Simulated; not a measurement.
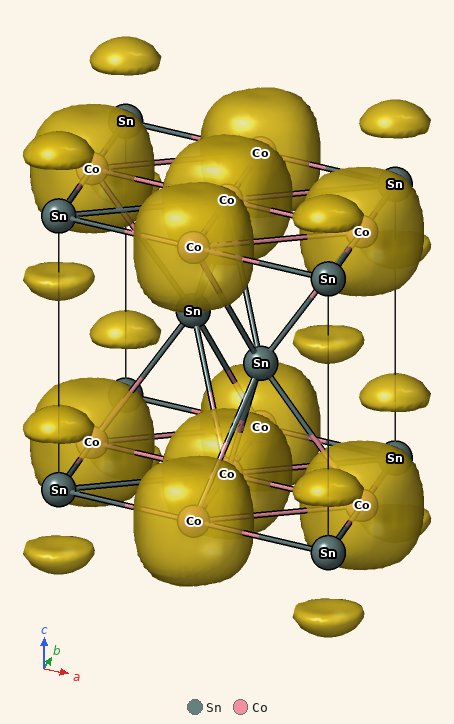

The picture shows: CoSn. Isosurface of the magnetisation density (up minus down) at +0.1 e/Å³ (yellow), seen slightly off an axis. Sticks mark near contacts.

Space group P6/mmm; a cell that goes back to a database of computed crystals (as listed there, or changed since), not necessarily the ambient phase; computed pressure about 32 GPa in this cell; spin-polarised.

All numbers below come from Kohn-Sham DFT of a periodic cell, PBEsol, built-in PAW.

In a PAW calculation such maps are meaningful between the atoms, not at the nuclei.

```
CELL_PARAMETERS angstrom
5.24604 0.00000 0.00000
-2.62302 4.54320 0.00000
0.00000 0.00000 4.18759
ATOMIC_POSITIONS crystal
Sn 0.00000 0.00000 0.00000
Sn 0.33333 0.66667 0.50000
Sn 0.66667 0.33333 0.50000
Co 0.50000 0.00000 0.00000
Co 0.50000 0.50000 0.00000
Co 0.00000 0.50000 0.00000
```

### Which atoms carry the moments, and with what signs?

The largest spin moments sit on Co: +2.7 μB (×3) in one cell of 6 atoms, with smaller moments on other sites: Sn (up to +0.45 μB): parallel main moments (a ferromagnetic arrangement) in this solution. The cell of the calculation (6 atoms) carries 12.0 μB of net spin moment.

Timing: the PBEsol single point behind this (6 atoms in its input) took 19 s of wall time on 2 threads of Arm Neoverse V2, with a peak memory of 0.52 GiB. The command was `dft run input.yaml --threads 2 --pin off --max-ram 5632MiB --backend cpu --events-out ev --progress --plain --runs-dir out`. The host was shared, and the program was a development build.
